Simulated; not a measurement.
**Al$_{2}$Ru: single-point calculation**

System: Al$_{2}$Ru (I4/mmm, 3 atoms in the cell).
Method: DFT LDA, scalar-relativistic, plane waves, PAW, PAW set soft_1, no spin polarisation.

The structure derives from a Materials Project entry.

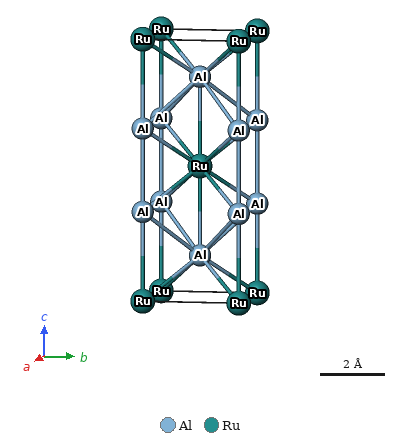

**Figure 1.** The structure (ball-and-stick view of the cell 2 times as large as that of the calculation, set on its symmetry axes, seen slightly off an axis).

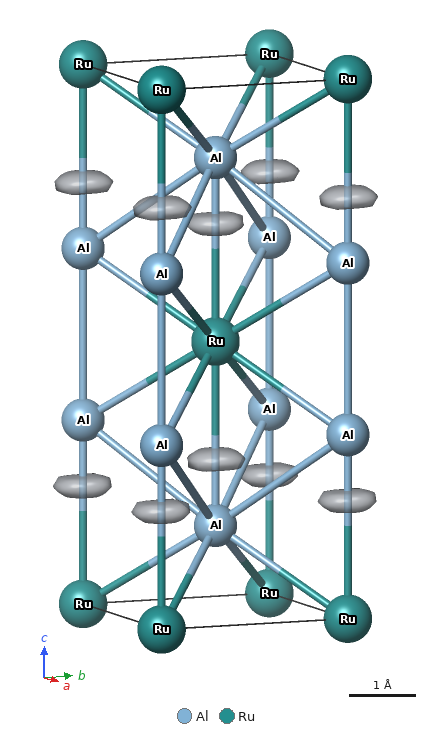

**Figure 2.** Isosurface of the ELF at 0.7 (grey), seen slightly off an axis. Core shells and regions of very low density are left out. Sticks mark near contacts. The outline is the cell set on symmetry axes. Along the contacts the grid gives the following. Al–Ru (2.56 Å): the ELF is about 0.40 at the midpoint (no localised pair between them). Al–Al (2.66 Å): the ELF is about 0.45 at the midpoint; no shared electron pair. The fields are those of the smooth PAW valence density.

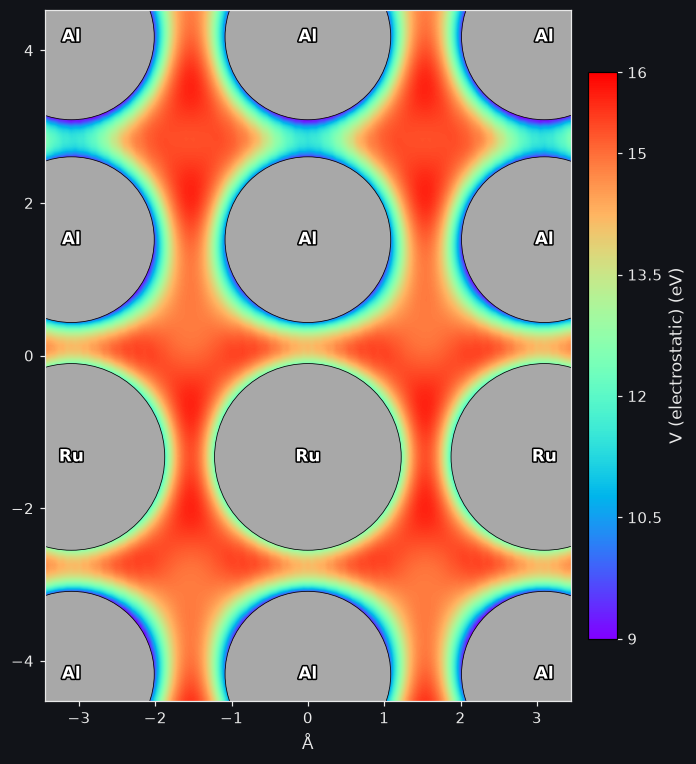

**Figure 3.** Electrostatic potential (local pseudopotential plus Hartree) felt by an electron on the (010) plane of the conventional cell. Grey discs, where drawn, cover atomic cores. Atoms in the plane: Al and Ru. Outside the cores the potential energy rises away from the atoms and is highest about 1.7 Å from the nearest atoms; outside the discs it spans about 6 eV, and its zero is arbitrary.

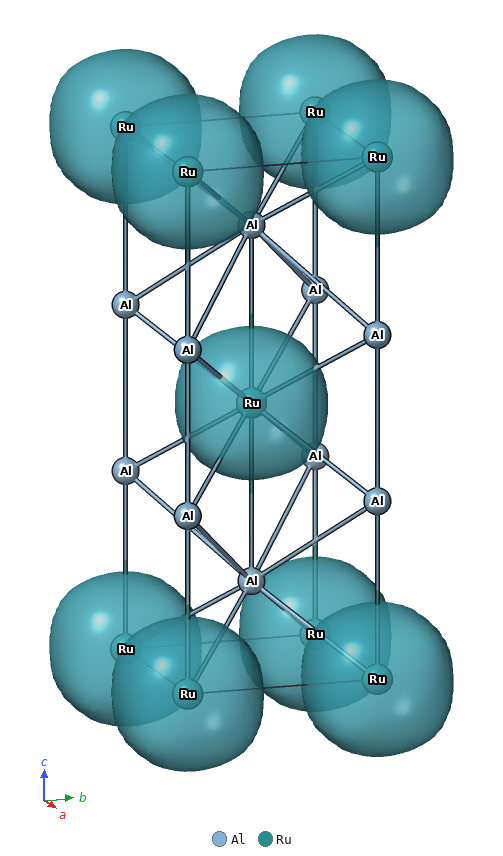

**Figure 4.** Isosurface of the valence electron density at 0.4 e/Å³ (cyan), seen at an oblique angle. Sticks mark near contacts. The outline is the cell set on symmetry axes. At this value the density breaks into separate islands; it holds about 65 % of the electrons treated as valence (semicore included). It is pinched off along the Al–Ru (2.56 Å), Al–Al (2.66 Å) and Al–Ru (2.85 Å) contacts. On the grid the lowest density along these lines, outside the cores, is 0.29 e/Å³ (Al–Ru, 2.56 Å), 0.24 e/Å³ (Al–Al, 2.66 Å) and 0.28 e/Å³ (Al–Ru, 2.85 Å).

The input and output of the run follow.

**Input file**
```yaml
crystal:
  lattice:
    - [-1.5494602062, 1.5494602062, 4.1753146703]
    - [1.5494602062, -1.5494602062, 4.1753146703]
    - [1.5494602062, 1.5494602062, -4.1753146703]
  atoms:
    - { symbol: Al, position: [0.6590860915, 0.6590860915, 0.0] }
    - { symbol: Al, position: [0.3409139085, 0.3409139085, 0.0] }
    - { symbol: Ru, position: [0.0, 0.0, 0.0] }
basis:
  ecutwfc: 420
kpoints:
  mp_grid: { grid: [20, 20, 20] }
hamiltonian:
  xc: lda
  pseudopotentials: { kind: paw, paw: { folder: soft_1 } }
scf:
  occupations: { method: gaussian, width: 0.15 }
output:
  forces: true
  stress: true
  eigenvalues: true
  write_density: true
  write_potential: true
  elf: true
  volumetric_format: npy
```

Run as:
```bash
dft run input.yaml --threads 4 --pin off --max-ram 8192MiB --backend cpu --events-out ev --progress --plain --runs-dir out
```

**Log**
```
Warning: [file] the record states the generating functional pbe (its physics header spells it `PBE`), which answers neither for hamiltonian.xc's functional nor for the lda family's — results may be inconsistent (PPs are generated against a specific XC)
Warning: [file] the record states the generating functional pbe (its physics header spells it `PBE`), which answers neither for hamiltonian.xc's functional nor for the lda family's — results may be inconsistent (PPs are generated against a specific XC)
Engine: dft, x86_64-unknown-linux-gnu
Pseudopotentials: kind: paw
Pseudopotential: Al, paw, valence charge 3, recommended cutoff 420 eV (normal), [file]
Pseudopotential: Ru, paw, valence charge 16, recommended cutoff 420 eV (normal), [file]
Functional definition: SPW92
  exchange = slater_x
  correlation = pw_c
Crystal: 3 atoms, lattice volume = 40.097 Å³
Basis set: ecut = 420 eV, 793 PW (Γ)
Bands: 15, of which v1, the nominal top of the filled ones, is band 11 counted from 1 (10 counted from 0)
Symmetry: 16 space group operations
Space group: I4/mmm (ITA 139), of the structure as read, at distance tolerance 3.4e-5 Å
k-points: 641 of 8000
Non-local potential: Al, projectors of the file, l = 0: 2, l = 1: 2, l = 2: 1
Non-local potential: Ru, projectors of the file, l = 0: 3, l = 1: 2, l = 2: 2, l = 3: 1
PAW form: soft (Blöchl's): semilocal exchange-correlation on the pseudo side does not see the compensation charge
PAW frozen core: Al, regenerated for the run's functional, and the local potential with it (the file was generated under x = pbe(κ = 0.804, μ = 0.2195149727645171), c = pbe(β = 0.06672455060314922))
PAW frozen core: Ru, regenerated for the run's functional, and the local potential with it (the file was generated under x = pbe(κ = 0.804, μ = 0.2195149727645171), c = pbe(β = 0.06672455060314922))
PAW one-centre angular grid: Al, 110 points (default); XC on 64 Gauss nodes
PAW one-centre angular grid: Ru, 590 points (default); XC on 64 Gauss nodes
Initial density: superposition of atomic densities (chi_scale 0.1, normalization cell, long waves kept (reshape's long-wave potential 0.00 eV rms))
Initial wavefunctions: pseudopotential atomic-orbital guess
Functional: x = slater, c = lda
SCF iter   1: F=—  HF=-6787.902382 eV  |F-HF|=—  |Δ(HF+E_count)|=         —  Δρ=1.26e-1  dr2=8.54e0  ethr=3.10e-3  ⟨swp⟩=5.1  Hψ=49226  notcnv=0
preconditioner: auto → none  [insulator: Δε(μ)=0.426 eV  Ē_g=7.470 eV  σ=0.150 eV  W_gap=0.95  n_scr=10 (ndim 8)  ℏωp=21.9 eV  f_vac=0.000  D(μ)=0.01/eV (n_scr^D=0)  ε∞_Penn≈9.6]
SCF iter   2: F=—  HF=-6786.212223 eV  |F-HF|=—  |Δ(HF+E_count)|=    1.69e0  Δρ=3.12e-2  dr2=3.69e-1  ethr=3.10e-3  ⟨swp⟩=2.0  Hψ=24191  notcnv=0
SCF iter   3: F=—  HF=-6786.116881 eV  |F-HF|=—  |Δ(HF+E_count)|=   9.53e-2  Δρ=6.70e-3  dr2=7.81e-3  ethr=1.68e-3  ⟨swp⟩=2.0  Hψ=14057  notcnv=0
SCF iter   4: F=—  HF=-6786.113089 eV  |F-HF|=—  |Δ(HF+E_count)|=   3.79e-3  Δρ=9.15e-4  dr2=5.87e-4  ethr=3.55e-5  ⟨swp⟩=2.3  Hψ=18463  notcnv=0
SCF iter   5: F=—  HF=-6786.112883 eV  |F-HF|=—  |Δ(HF+E_count)|=   2.06e-4  Δρ=1.93e-4  dr2=6.88e-6  ethr=2.67e-6  ⟨swp⟩=2.1  Hψ=13153  notcnv=0
SCF iter   6: F=—  HF=-6786.112881 eV  |F-HF|=—  |Δ(HF+E_count)|=   1.52e-6  Δρ=6.50e-5  dr2=1.90e-6  ethr=3.13e-8  ⟨swp⟩=2.0  Hψ=16541  notcnv=0
SCF iter   7: F=-6786.112881 eV  HF=-6786.112881 eV  |F-HF|=2.18e-9  |Δ(HF+E_count)|=   3.15e-7  Δρ=4.32e-6  dr2=3.70e-9  ethr=4.55e-10  ⟨swp⟩=6.0  Hψ=56510  notcnv=0
the search or the solves at the SCF's close seem to have found levels that the self-consistency loop had missed (the run counts 1). By its estimate they hold under 1e-12 electrons; where the run keeps them, the occupations were computed again with them
SCF 1 converged in 7 iterations: F = -6786.112881 eV  dr2 = 3.70e-9
  greatest PAW one-centre occupation: 1.000 electrons in one spin orbital (limit 2), on the Ru atom at site 2 (counted from 0), in its partial waves of l = 0
SCF converged after 7 iterations
Free energy (F): -6786.112881 eV
Harris-Foulkes:  -6786.112881 eV  (|F-HF|=2.18e-9)
Internal energy: -6786.109753 eV  (E = F + TS)
E sigma→0 (E₀):  -6786.111317 eV
Entropy (-TS):   -0.003127 eV (-1.042 meV/atom)
Fermi energy:    14.192625 eV
--- Per-component energies (eV) ---
  E_band       = -142.446499
  E_kinetic    = 513.964095
  E_local      = -2140.199772  (includes V_loc(G=0)·N_el)
  E_nonlocal   = 441.105542
  E_hartree    = 810.029541
  E_xc         = -247.617094
  E_vxc        = -278.326499  (∫ρ·V_xc dr)
  E_paw        = -4273.988852  (= ΣΔE_a)
  E_vpaw       = -299.051760  (= ΣTr[D̂ρ^β])
  E_aug_tail   = 0.000604  (compensation charges beyond the density's cutoff)
  E_ewald      = -1890.086933
  E_core_change = 0.683118  (= ΣΔE_core)
  E_smearing   = -0.003127  (= −TS)
  E_closure    = -0.000000  (closes the sum)
  Σ components = -6786.112881   (vs F -6786.112881, Δ=0.00e0)
--- Forces (eV/Å), atoms counted from 1 ---
  atom   1  Al    -0.00000000    -0.00000000    -0.00396654
  atom   2  Al     0.00000000     0.00000000     0.00396654
  atom   3  Ru    -0.00000000     0.00000000     0.00000000
  max |Σ_I F_I| component: 3.47e-18 eV/Å
--- Stress (GPa, compression-positive) ---
       -0.003517       0.000000       0.000000
        0.000000      -0.003517      -0.000000
        0.000000      -0.000000      -0.036009
  P = ⅓ Tr σ = -0.0143 GPa (-0.143 kbar)
--- Band table (eV; the first three rows and the last of 641) ---
  k-point 0: bands = ["-58.2623", "-28.3367", "-28.3367", "-28.2658", "3.1484", "8.6560", "10.2412", "12.1496", "12.1496", "12.2673", "13.2181", "16.7163", "18.8877", "20.3410", "20.3410"]
  k-point 1: bands = ["-58.2618", "-28.3401", "-28.3399", "-28.2650", "3.2323", "8.7291", "10.2792", "11.6836", "12.0355", "12.7957", "13.1065", "16.6973", "18.5719", "19.9296", "20.1976"]
  k-point 2: bands = ["-58.2604", "-28.3500", "-28.3490", "-28.2630", "3.4812", "8.9412", "10.3939", "11.2458", "11.7225", "12.7840", "13.4037", "16.6548", "18.0766", "19.0461", "19.8953"]
  k-point 640: bands = ["-58.2623", "-28.3368", "-28.3368", "-28.2685", "5.0439", "5.6480", "10.0752", "11.5010", "12.6034", "12.6034", "13.2460", "17.3644", "17.3644", "20.5928", "20.8193"]
```

**Key numbers**

| quantity | value |
| --- | --- |
| outcome | converged |
| space group (tolerance 0.01 Å) | I4/mmm (139) |
| electrons treated | 22 |
| free energy | −6786.1129 eV |
| Fermi energy | 14.193 eV |
| gap on the k-point mesh | none (metallic) |
| pressure | −0.01 GPa |
| largest force (length of the vector) | 0.004 eV/Å |
| hardware | 4 threads of Intel Xeon (Sapphire Rapids), 32 GiB of memory available, shared host |
| wall time | 5.2 s (CPU time 20 s) |
| peak memory | 0.67 GiB |

The program warns: the PAW datasets were made with another functional.
